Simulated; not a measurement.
# Run report: CrSe$_{2}$, geometry relaxation (part 1 of 2)

- system: CrSe$_{2}$ (P-3m1, 3 atoms in the cell)
- method: DFT PBE+U+D3(BJ), scalar-relativistic, plane waves, PAW, Ueff = 3.7 eV on Cr d, spin-polarised

The structure derives from a Materials Project entry. Figures and captions count atoms from 1; the log counts them from 0 in places.

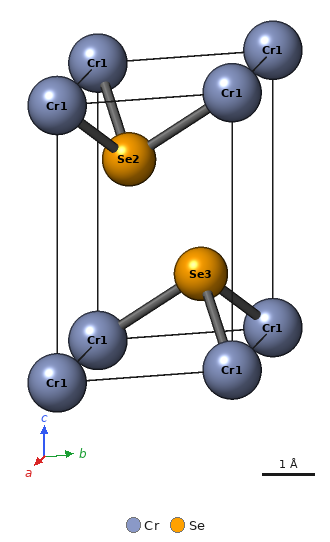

The structure as given in the input (ball-and-stick view of the cell of the calculation, seen slightly off an axis; atoms are numbered from 1 in the order of the input).

Key numbers:

- outcome: converged
- space group (tolerance 0.01 Å): P-3m1 (164)
- electrons treated: 46
- free energy: −14316.1570 eV
- Fermi energy: 9.542 eV
- gap on the k-point mesh: none (metallic)
- net moment of the cell: 2.55 μB
- integrated absolute moment: 4.27 μB
- pressure: −0.87 GPa
- final volume: 61.72 Å³
- largest force (length of the vector) at the end: 0.005 eV/Å
- final cell: a = 3.586 Å, b = 3.586 Å, c = 5.542 Å, α = 90.00°, β = 90.00°, γ = 120.00°
- hardware: 2 threads of Arm Neoverse V1, 24 GiB of memory available, shared host
- wall time: 44 s (CPU time 87 s)
- peak memory: 0.61 GiB

Input file:
```yaml
crystal:
  lattice:
    - [3.5753061955, 0.0, 0.0]
    - [-1.7876530977, 3.0963059916, 0.0]
    - [0.0, 0.0, 5.575355808]
  atoms:
    - { symbol: Cr, position: [0.0, 0.0, 0.0], spin: 3.4 }
    - { symbol: Se, position: [0.6666666667, 0.3333333333, 0.7396113287] }
    - { symbol: Se, position: [0.3333333333, 0.6666666667, 0.2603886713] }
basis:
  ecutwfc: 420
  ecutrho_ratio: 4
kpoints:
  mp_grid: { grid: [10, 10, 6] }
hamiltonian:
  xc: pbe
  hubbard:
    sites:
      - { species: Cr, l: d, u_eff: 3.7, starting_ns: start.occupation_matrices }
    ns_hold: { iters: 6 }
  dispersion: d3bj
scf:
  occupations: { method: gaussian, width: 0.05 }
  lower_state_search: "off"
output:
  forces: true
  stress: true
  eigenvalues: true
  populations: true
magnetization:
  spin_polarized: true
relax:
  f_tol: 0.01
  max_steps: 40
  cell: { stress_tol: 0.1, fix: [volume] }
```

Launch command:
```bash
dft run input.yaml --threads 2 --pin off --max-ram 5120MiB --backend cpu --events-out ev --progress --plain --runs-dir out
```

Log:
```
Cr: projections on atomic orbitals take those of the free atom [Ne] 3s2 3p6 3d5 4s1, of charge +0.00 (hamiltonian.pseudopotentials.projection_atoms); the dataset's partial waves leave at most 7.0e-7 of an orbital's norm unspanned inside its sphere
Se: projections on atomic orbitals take those of the free atom [Ar] 3d10 4s2 4p4, of charge +0.00 (hamiltonian.pseudopotentials.projection_atoms); the dataset's partial waves leave at most 2.3e-6 of an orbital's norm unspanned inside its sphere
hamiltonian.hubbard.sites[].starting_ns: atoms 0 take their starting occupation matrices from start.occupation_matrices, whose run converged (SHA-256 )
Engine: dft, aarch64-unknown-linux-gnu
Pseudopotentials: kind: paw
Pseudopotential: Cr, paw, valence charge 14, recommended cutoff 420 eV (normal), Cr.paw
Pseudopotential: Se, paw, valence charge 16, recommended cutoff 420 eV (normal), Se.paw
Functional definition: PBE
  parameter kappa = 0.804
  parameter beta = 0.06672455060314922
  exchange = pbe_x(kappa = kappa, mu = beta*pi^2/3)
  correlation = pbe_c(beta = beta)
Crystal: 3 atoms, lattice volume = 61.721 Å³
Basis set: ecut = 420 eV, 1201 PW (Γ), exchange–correlation on 48×48×80 points (8 copies of the dense FFT grid, shifted against one another)
Bands: 30, of which v1, the nominal top of the filled ones, is band 23 counted from 1 (22 counted from 0)
Symmetry: 12 space group operations
Space group: P-3m1 (ITA 164), of the structure as read, at distance tolerance 4.0e-5 Å
Magnetic group: BNS 164.85 (UNI 1315), of the structure as read, at distance tolerance 4.0e-5 Å
k-points: 72 of 600
Non-local potential: Cr, projectors of the file, l = 0: 3, l = 1: 2, l = 2: 3, l = 3: 1
Non-local potential: Se, projectors of the file, l = 0: 2, l = 1: 2, l = 2: 3, l = 3: 1
PAW form: soft (Blöchl's): semilocal exchange-correlation on the pseudo side does not see the compensation charge
PAW one-centre angular grid: Cr, 590 points (default); XC on 64 Gauss nodes
PAW one-centre angular grid: Se, 590 points (default); XC on 64 Gauss nodes
Initial density: superposition of atomic densities (chi_scale 0.1, normalization cell, long waves kept (reshape's long-wave potential 0.05 eV rms))
Starting moments: Σ|m| = 3.4 μB on 1 of 3 sites
Initial wavefunctions: pseudopotential atomic-orbital guess
Functional: x = pbe(κ = 0.804, μ = 0.2195149727645171), c = pbe(β = 0.06672455060314922)
SCF iter   1: F=—  HF=-14316.085031 eV  |F-HF|=—  |Δ(HF+E_count)|=         —  Δρ=3.44e-2 (↑3.44e-2 ↓2.74e-2)  dr2=1.79e0  dr2_m=3.41e-1  M=2.836 μB ∫|m|=3.945 μB  β_m=1.00  ethr=3.10e-3  ⟨swp⟩=5.3  Hψ=15865  notcnv=0
preconditioner: auto → Kerker (q_TF=auto, 2.598 Å⁻¹)  [metal: Δε(μ)=0.045 eV  Ē_g=9.728 eV  σ=0.050 eV  W_gap=0.40  n_scr=22 (ndim 8)  ℏωp=20.1 eV  f_vac=0.010  D(μ)=0.97/eV (n_scr^D=2)]
spin=Collinear: Kerker preconditioning applied to the charge; magnetization (m = ρ↑ − ρ↓) channel mixes plain (no charge-response kernel on spin).
SCF iter   2: F=—  HF=-14316.446528 eV  |F-HF|=—  |Δ(HF+E_count)|=   3.61e-1  Δρ=1.62e-2 (↑1.62e-2 ↓1.51e-2)  dr2=1.14e0  dr2_m=1.04e-2  M=2.648 μB ∫|m|=4.220 μB  β_m=1.00  ethr=3.10e-3  ⟨swp⟩=2.0  Hψ=6191  notcnv=0  defer=293
SCF iter   3: F=—  HF=-14316.154943 eV  |F-HF|=—  |Δ(HF+E_count)|=   2.92e-1  Δρ=4.74e-3 (↑4.74e-3 ↓3.91e-3)  dr2=6.61e-2  dr2_m=3.96e-3  M=2.572 μB ∫|m|=4.353 μB  β_m=1.00  ethr=2.48e-3  ⟨swp⟩=2.1  Hψ=5769  notcnv=0  defer=293
SCF iter   4: F=—  HF=-14316.147734 eV  |F-HF|=—  |Δ(HF+E_count)|=   7.21e-3  Δρ=3.06e-3 (↑2.76e-3 ↓3.06e-3)  dr2=3.52e-2  dr2_m=3.18e-4  M=2.535 μB ∫|m|=4.377 μB  β_m=0.30  ethr=1.44e-4  ⟨swp⟩=2.3  Hψ=5413  notcnv=0  defer=295
SCF iter   5: F=—  HF=-14316.153873 eV  |F-HF|=—  |Δ(HF+E_count)|=   6.14e-3  Δρ=1.81e-3 (↑1.81e-3 ↓1.32e-3)  dr2=4.33e-3  dr2_m=5.15e-4  M=2.533 μB ∫|m|=4.360 μB  β_m=0.30  ethr=7.65e-5  ⟨swp⟩=2.0  Hψ=7907  notcnv=0  defer=295
Mixer restart at iter 5: flushing history
spin-set hold released at iteration 5 (site moments contracting): the magnetisation degrees of freedom join the quasi-Newton model from the next iteration; the mixer history was flushed
SCF iter   6: F=—  HF=-14316.153495 eV  |F-HF|=—  |Δ(HF+E_count)|=   3.78e-4  Δρ=1.22e-3 (↑1.22e-3 ↓1.20e-3)  dr2=3.66e-3  dr2_m=2.68e-4  M=2.535 μB ∫|m|=4.355 μB  β_m=0.59  ethr=9.42e-6  ⟨swp⟩=2.0  Hψ=7539  notcnv=0  defer=295
SCF iter   7: F=—  HF=-14316.156138 eV  |F-HF|=—  |Δ(HF+E_count)|=   2.64e-3  Δρ=1.47e-3 (↑1.47e-3 ↓5.25e-4)  dr2=1.70e-3  dr2_m=3.94e-4  M=2.531 μB ∫|m|=4.328 μB  β_m=0.59  ethr=7.96e-6  ⟨swp⟩=2.1  Hψ=7779  notcnv=0  defer=295
Mixer restart at iter 7: flushing history
SCF iter   8: F=—  HF=-14316.156410 eV  |F-HF|=—  |Δ(HF+E_count)|=         —  Δρ=5.08e-4 (↑3.61e-4 ↓5.08e-4)  dr2=1.09e-3  dr2_m=1.97e-5  M=2.536 μB ∫|m|=4.325 μB  β_m=0.59  ethr=3.71e-6  ⟨swp⟩=2.0  Hψ=5884  notcnv=0  defer=295
SCF iter   9: F=—  HF=-14316.156463 eV  |F-HF|=—  |Δ(HF+E_count)|=   5.38e-5  Δρ=6.85e-4 (↑6.85e-4 ↓2.39e-4)  dr2=5.09e-4  dr2_m=7.44e-5  M=2.533 μB ∫|m|=4.318 μB  β_m=0.60  ethr=2.37e-6  ⟨swp⟩=1.5  Hψ=4506  notcnv=0  defer=295
SCF iter  10: F=—  HF=-14316.156493 eV  |F-HF|=—  |Δ(HF+E_count)|=   2.99e-5  Δρ=2.58e-4 (↑2.08e-4 ↓2.58e-4)  dr2=3.95e-4  dr2_m=4.03e-6  M=2.536 μB ∫|m|=4.318 μB  β_m=0.65  ethr=1.11e-6  ⟨swp⟩=2.1  Hψ=5141  notcnv=0  defer=295
SCF iter  11: F=—  HF=-14316.156542 eV  |F-HF|=—  |Δ(HF+E_count)|=   4.83e-5  Δρ=6.18e-5 (↑6.18e-5 ↓5.21e-5)  dr2=1.54e-5  dr2_m=7.95e-7  M=2.536 μB ∫|m|=4.309 μB  β_m=0.83  ethr=8.59e-7  ⟨swp⟩=2.0  Hψ=5042  notcnv=0  defer=295
SCF iter  12: F=—  HF=-14316.156549 eV  |F-HF|=—  |Δ(HF+E_count)|=   7.82e-6  Δρ=2.00e-5 (↑1.47e-5 ↓2.00e-5)  dr2=6.83e-7  dr2_m=6.98e-8  M=2.536 μB ∫|m|=4.308 μB  β_m=0.77  ethr=3.35e-8  ⟨swp⟩=2.0  Hψ=5241  notcnv=0  defer=295
SCF iter  13: F=—  HF=-14316.156549 eV  |F-HF|=—  |Δ(HF+E_count)|=   7.92e-8  Δρ=8.46e-6 (↑6.11e-6 ↓8.46e-6)  dr2=1.65e-7  dr2_m=6.54e-9  M=2.536 μB ∫|m|=4.308 μB  β_m=0.89  ethr=1.49e-9  ⟨swp⟩=2.0  Hψ=7168  notcnv=0  defer=295
iter 14 did not close the SCF: its close was put off until two iterations running show no level that it waits for move by more than its bar (scf_convergence_deferred on its scf_iter line)
SCF iter  14: F=-14316.156549 eV  HF=-14316.156550 eV  |F-HF|=2.51e-8  |Δ(HF+E_count)|=   1.10e-7  Δρ=9.38e-6 (↑9.38e-6 ↓2.69e-6)  dr2=8.90e-8  dr2_m=9.84e-9  M=2.536 μB ∫|m|=4.308 μB  β_m=0.94  ethr=2.17e-10  ⟨swp⟩=9.3  Hψ=17619  notcnv=0
iter 15 did not close the SCF: its close was put off until two iterations running show no level that it waits for move by more than its bar (scf_convergence_deferred on its scf_iter line)
SCF iter  15: F=-14316.156550 eV  HF=-14316.156550 eV  |F-HF|=1.22e-8  |Δ(HF+E_count)|=   2.44e-8  Δρ=4.88e-6 (↑4.88e-6 ↓1.15e-6)  dr2=2.17e-8  dr2_m=2.87e-9  M=2.536 μB ∫|m|=4.309 μB  β_m=0.97  ethr=1.94e-10  ⟨swp⟩=2.0  Hψ=12411  notcnv=0
SCF iter  16: F=-14316.156550 eV  HF=-14316.156550 eV  |F-HF|=1.34e-9  |Δ(HF+E_count)|=   4.04e-9  Δρ=9.01e-7 (↑9.01e-7 ↓6.96e-7)  dr2=1.90e-9  dr2_m=3.86e-11  M=2.536 μB ∫|m|=4.309 μB  ethr=4.71e-11  ⟨swp⟩=2.1  Hψ=12295  notcnv=0
SCF 1 converged in 16 iterations: F = -14316.156550 eV  dr2 = 1.90e-9
  greatest PAW one-centre occupation: 1.000 electrons in one spin orbital (limit 2), on the Cr atom at site 0 (counted from 0), in its partial waves of l = 0
relax step   1: F+E_penalty+E_count = -14316.15654953 eV  Δ(F+E_penalty+E_count) = +0.000e0 eV  max|allowed force component| = 3.151e-2 eV/Å  Δτ_max = 0.0000 Å  P = -0.678 GPa  Ω = 61.721 Å³  fix = [volume]  reactions: volume -0.678 GPa  (16 SCF iters, dr2 threshold 1.00e-7 eV, accepted)
Basis set: ecut = 420 eV, 1177 PW (Γ), exchange–correlation on 48×48×80 points (8 copies of the dense FFT grid, shifted against one another)
Initial density: handed on by an earlier stage of this run
Starting moments: Σ|m| = 3.4 μB on 1 of 3 sites; this step starts from the density that it was given
Initial wavefunctions: those handed on with the density
iter 1 solved again at ethr=3.56e-7 eV; its pass at ethr=3.10e-3 eV (dr2=1.64e-4 eV) is discarded
SCF iter   1: F=—  HF=-14316.156887 eV  |F-HF|=—  |Δ(HF+E_count)|=         —  Δρ=4.32e-4 (↑3.97e-4 ↓4.32e-4)  dr2=1.33e-4  dr2_m=4.27e-5  M=2.541 μB ∫|m|=4.313 μB  β_m=0.30  ethr=3.56e-7  ⟨swp⟩=2.1  Hψ=20182  notcnv=0
preconditioner: auto → Kerker (q_TF=auto, 2.598 Å⁻¹)  [metal: Δε(μ)=0.025 eV  Ē_g=9.825 eV  σ=0.050 eV  W_gap=0.28  n_scr=22 (ndim 8)  ℏωp=20.1 eV  f_vac=0.022  D(μ)=1.69/eV (n_scr^D=8)]
spin=Collinear: Kerker preconditioning applied to the charge; magnetization (m = ρ↑ − ρ↓) channel mixes plain (no charge-response kernel on spin).
SCF iter   2: F=—  HF=-14316.156886 eV  |F-HF|=—  |Δ(HF+E_count)|=   9.59e-7  Δρ=3.10e-4 (↑2.84e-4 ↓3.10e-4)  dr2=6.92e-5  dr2_m=2.24e-5  M=2.541 μB ∫|m|=4.313 μB  β_m=0.65  ethr=2.89e-7  ⟨swp⟩=1.0  Hψ=4320  notcnv=0
SCF iter   3: F=—  HF=-14316.156892 eV  |F-HF|=—  |Δ(HF+E_count)|=   5.90e-6  Δρ=8.21e-5 (↑8.21e-5 ↓2.61e-5)  dr2=4.79e-6  dr2_m=9.06e-7  M=2.542 μB ∫|m|=4.315 μB  β_m=0.67  ethr=1.50e-7  ⟨swp⟩=2.2  Hψ=7259  notcnv=0
SCF iter   4: F=—  HF=-14316.156892 eV  |F-HF|=—  |Δ(HF+E_count)|=   4.90e-7  Δρ=3.52e-5 (↑3.52e-5 ↓2.46e-5)  dr2=3.57e-6  dr2_m=6.62e-8  M=2.542 μB ∫|m|=4.314 μB  β_m=0.65  ethr=1.04e-8  ⟨swp⟩=2.0  Hψ=6022  notcnv=0
SCF iter   5: F=—  HF=-14316.156892 eV  |F-HF|=—  |Δ(HF+E_count)|=   1.94e-7  Δρ=1.33e-5 (↑1.33e-5 ↓1.14e-5)  dr2=7.82e-7  dr2_m=7.58e-9  M=2.542 μB ∫|m|=4.315 μB  β_m=0.68  ethr=7.76e-9  ⟨swp⟩=1.0  Hψ=4320  notcnv=0
SCF iter   6: F=—  HF=-14316.156892 eV  |F-HF|=—  |Δ(HF+E_count)|=   5.55e-8  Δρ=4.69e-6 (↑4.69e-6 ↓3.18e-6)  dr2=8.94e-8  dr2_m=1.13e-9  M=2.542 μB ∫|m|=4.315 μB  β_m=0.67  ethr=1.70e-9  ⟨swp⟩=2.3  Hψ=7092  notcnv=0
SCF iter   7: F=—  HF=-14316.156892 eV  |F-HF|=—  |Δ(HF+E_count)|=   3.78e-9  Δρ=1.91e-6 (↑1.91e-6 ↓1.28e-6)  dr2=9.51e-9  dr2_m=3.29e-10  M=2.542 μB ∫|m|=4.315 μB  β_m=0.67  ethr=1.49e-10  ⟨swp⟩=3.3  Hψ=11537  notcnv=0
Mixer restart at iter 7: flushing history
SCF iter   8: F=—  HF=-14316.156892 eV  |F-HF|=—  |Δ(HF+E_count)|=         —  Δρ=1.74e-6 (↑1.74e-6 ↓1.31e-6)  dr2=8.14e-9  dr2_m=2.45e-10  M=2.542 μB ∫|m|=4.315 μB  β_m=0.67  ethr=2.07e-11  ⟨swp⟩=1.0  Hψ=4325  notcnv=0
SCF iter   9: F=—  HF=-14316.156901 eV  |F-HF|=—  |Δ(HF+E_count)|=   9.21e-6  Δρ=2.89e-5 (↑2.64e-5 ↓2.89e-5)  dr2=5.56e-8  dr2_m=4.29e-7  M=2.543 μB ∫|m|=4.316 μB  β_m=0.83  ethr=1.77e-11  ⟨swp⟩=4.0  Hψ=12946  notcnv=0
SCF iter  10: F=—  HF=-14316.156904 eV  |F-HF|=—  |Δ(HF+E_count)|=   3.19e-6  Δρ=3.40e-5 (↑3.40e-5 ↓1.77e-5)  dr2=1.80e-7  dr2_m=3.73e-7  M=2.543 μB ∫|m|=4.317 μB  β_m=0.92  ethr=1.77e-11  ⟨swp⟩=4.8  Hψ=15270  notcnv=0
SCF iter  11: F=—  HF=-14316.156905 eV  |F-HF|=—  |Δ(HF+E_count)|=   7.02e-7  Δρ=2.48e-5 (↑2.48e-5 ↓1.80e-5)  dr2=1.11e-6  dr2_m=3.04e-8  M=2.543 μB ∫|m|=4.318 μB  β_m=0.72  ethr=1.77e-11  ⟨swp⟩=3.0  Hψ=8810  notcnv=0
SCF iter  12: F=-14316.156905 eV  HF=-14316.156905 eV  |F-HF|=1.76e-10  |Δ(HF+E_count)|=   7.41e-8  Δρ=5.83e-6 (↑5.83e-6 ↓2.51e-6)  dr2=1.52e-8  dr2_m=8.60e-9  M=2.543 μB ∫|m|=4.318 μB  ethr=1.77e-11  ⟨swp⟩=2.0  Hψ=15110  notcnv=0
SCF 2 converged in 12 iterations: F = -14316.156905 eV  dr2 = 1.52e-8
relax step   2: F+E_penalty+E_count = -14316.15690488 eV  Δ(F+E_penalty+E_count) = -3.553e-4 eV  max|allowed force component| = 1.694e-2 eV/Å  Δτ_max = 0.0061 Å  P = -0.896 GPa  Ω = 61.721 Å³  energy of the carried Pulay correction = -1.667e-18 eV  fix = [volume]  reactions: volume -0.896 GPa  (12 SCF iters, dr2 threshold 6.86e-8 eV, accepted)
iter 1 solved again at ethr=7.49e-8 eV; its pass at ethr=3.10e-3 eV (dr2=3.44e-5 eV) is discarded
SCF iter   1: F=—  HF=-14316.157006 eV  |F-HF|=—  |Δ(HF+E_count)|=         —  Δρ=1.54e-4 (↑1.54e-4 ↓1.46e-4)  dr2=2.23e-5  dr2_m=5.60e-6  M=2.546 μB ∫|m|=4.316 μB  β_m=0.30  ethr=7.49e-8  ⟨swp⟩=2.4  Hψ=19897  notcnv=0
preconditioner: auto → Kerker (q_TF=auto, 2.598 Å⁻¹)  [metal: Δε(μ)=0.007 eV  Ē_g=9.828 eV  σ=0.050 eV  W_gap=0.08  n_scr=22 (ndim 8)  ℏωp=20.1 eV  f_vac=0.022  D(μ)=1.77/eV (n_scr^D=10)]
spin=Collinear: Kerker preconditioning applied to the charge; magnetization (m = ρ↑ − ρ↓) channel mixes plain (no charge-response kernel on spin).
SCF iter   2: F=—  HF=-14316.157011 eV  |F-HF|=—  |Δ(HF+E_count)|=   4.70e-6  Δρ=1.14e-4 (↑1.14e-4 ↓1.08e-4)  dr2=1.34e-5  dr2_m=2.97e-6  M=2.546 μB ∫|m|=4.316 μB  β_m=0.65  ethr=4.85e-8  ⟨swp⟩=1.0  Hψ=4320  notcnv=0
SCF iter   3: F=—  HF=-14316.157018 eV  |F-HF|=—  |Δ(HF+E_count)|=   6.60e-6  Δρ=6.33e-5 (↑6.33e-5 ↓2.75e-5)  dr2=4.53e-6  dr2_m=3.22e-7  M=2.547 μB ∫|m|=4.315 μB  β_m=0.52  ethr=2.91e-8  ⟨swp⟩=2.0  Hψ=5813  notcnv=0
SCF iter   4: F=—  HF=-14316.157017 eV  |F-HF|=—  |Δ(HF+E_count)|=   6.00e-7  Δρ=1.34e-5 (↑1.34e-5 ↓1.10e-5)  dr2=3.88e-7  dr2_m=4.13e-8  M=2.547 μB ∫|m|=4.315 μB  β_m=0.76  ethr=9.85e-9  ⟨swp⟩=1.8  Hψ=5355  notcnv=0
SCF iter   5: F=—  HF=-14316.157017 eV  |F-HF|=—  |Δ(HF+E_count)|=   6.14e-8  Δρ=4.91e-6 (↑4.91e-6 ↓3.23e-6)  dr2=8.42e-8  dr2_m=2.76e-9  M=2.547 μB ∫|m|=4.315 μB  β_m=0.82  ethr=8.43e-10  ⟨swp⟩=1.8  Hψ=5554  notcnv=0
SCF iter   6: F=—  HF=-14316.157017 eV  |F-HF|=—  |Δ(HF+E_count)|=   1.09e-9  Δρ=1.35e-6 (↑1.29e-6 ↓1.35e-6)  dr2=1.20e-8  dr2_m=6.93e-11  M=2.547 μB ∫|m|=4.315 μB  β_m=0.78  ethr=1.83e-10  ⟨swp⟩=2.2  Hψ=7377  notcnv=0
SCF iter   7: F=—  HF=-14316.157017 eV  |F-HF|=—  |Δ(HF+E_count)|=  2.86e-10  Δρ=9.43e-7 (↑9.43e-7 ↓8.53e-7)  dr2=3.16e-9  dr2_m=8.48e-11  M=2.547 μB ∫|m|=4.315 μB  β_m=0.78  ethr=2.61e-11  ⟨swp⟩=2.0  Hψ=13658  notcnv=0
Mixer restart at iter 7: flushing history
SCF iter   8: F=—  HF=-14316.157017 eV  |F-HF|=—  |Δ(HF+E_count)|=         —  Δρ=9.23e-7 (↑9.23e-7 ↓8.38e-7)  dr2=3.33e-9  dr2_m=5.88e-11  M=2.547 μB ∫|m|=4.315 μB  β_m=0.78  ethr=6.87e-12  ⟨swp⟩=1.0  Hψ=4320  notcnv=0
SCF iter   9: F=—  HF=-14316.157019 eV  |F-HF|=—  |Δ(HF+E_count)|=   1.77e-6  Δρ=1.05e-5 (↑1.05e-5 ↓3.52e-6)  dr2=1.18e-8  dr2_m=2.60e-8  M=2.547 μB ∫|m|=4.315 μB  β_m=0.89  ethr=6.87e-12  ⟨swp⟩=3.7  Hψ=11765  notcnv=0
SCF iter  10: F=-14316.157019 eV  HF=-14316.157019 eV  |F-HF|=1.10e-8  |Δ(HF+E_count)|=   4.58e-7  Δρ=5.70e-6 (↑5.70e-6 ↓1.94e-6)  dr2=4.72e-9  dr2_m=7.83e-9  M=2.547 μB ∫|m|=4.315 μB  ethr=6.87e-12  ⟨swp⟩=4.1  Hψ=14799  notcnv=0
SCF 3 converged in 10 iterations: F = -14316.157019 eV  dr2 = 4.72e-9
```
